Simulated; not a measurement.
A periodic structure is given below.

```
Cd Te
1.0
     6.11823   -6.11970    0.00000
     6.11823    6.11970    0.00000
    -6.11823    0.00000    6.13515
Cd Te
8 8
Cartesian
  0.0000 0.0000 0.0000
  -3.0152 2.9768 6.1072
  3.2444 -2.8930 0.0466
  -0.0201 -0.0600 6.1322
  0.0466 2.8935 3.0596
  3.1371 6.0001 3.0748
  2.9947 -0.0516 3.1067
  0.1306 -3.1705 3.0912
  0.1770 2.9548 6.1050
  -3.0517 -0.1119 6.0954
  3.0076 0.1048 6.0904
  -0.0118 -3.1805 5.9941
  6.2490 -0.0970 3.3758
  3.1979 -2.9883 2.8963
  3.2088 3.1465 2.9927
  0.0960 0.0524 2.9810
```

**Characterise the structure given above.**

The structure is one of CdTe. Symmetry: P1 (translations only). It is a distorted form of a face-centred cubic structure, space group Fm-3m (No. 225) within 0.45 Å: rock salt (NaCl type). It has 16 atoms to the cell (8 Cd, 8 Te). Each Cd atom is coordinated by six Te in a distorted octahedral arrangement at 2.76 to 3.38 Å. Te is coordinated by six Cd in a distorted octahedral arrangement at 2.76 to 3.38 Å. The bonds build a three-dimensional framework.

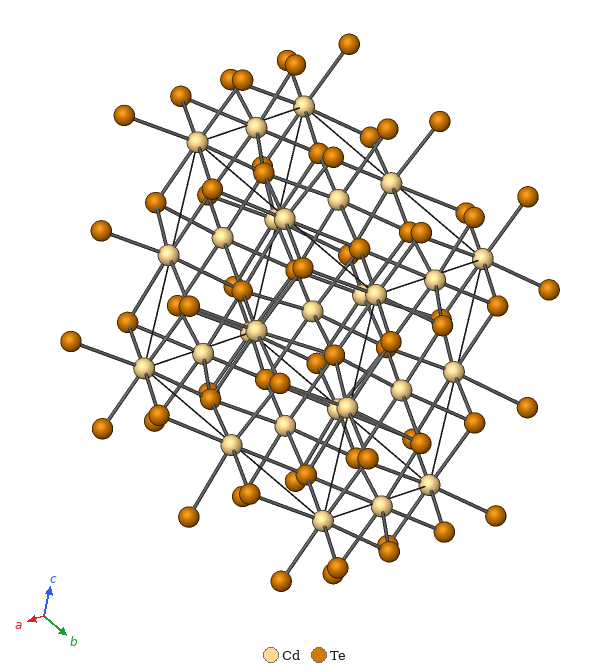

The crystal in a ball-and-stick representation, seen slightly off an axis. Thin lines show the unit cell, with boundary atoms drawn in all their periodic places. Some atoms of the next cells are drawn as well.

Provenance: a structure listed in the Materials Project. Later steps of the study changed the cell or its atoms. It was run through an electronic-structure code as a DFT input.

At this level of theory the cell isn't at rest (forces up to 1.0 eV/Å), so its distances can differ from those at equilibrium, the more so the softer the solid.

Timing: the PBE single point behind this (16 atoms in its input) took 1.8 min of wall time on 4 threads of AMD EPYC 9R45 (Zen 5), with a peak memory of 5.7 GiB. Launch command: `dft run input.yaml --threads 4 --pin off --max-ram 9216MiB --backend cpu --events-out ev --progress --plain --runs-dir out`. The host was shared, so the time is rough. The program was a development build.
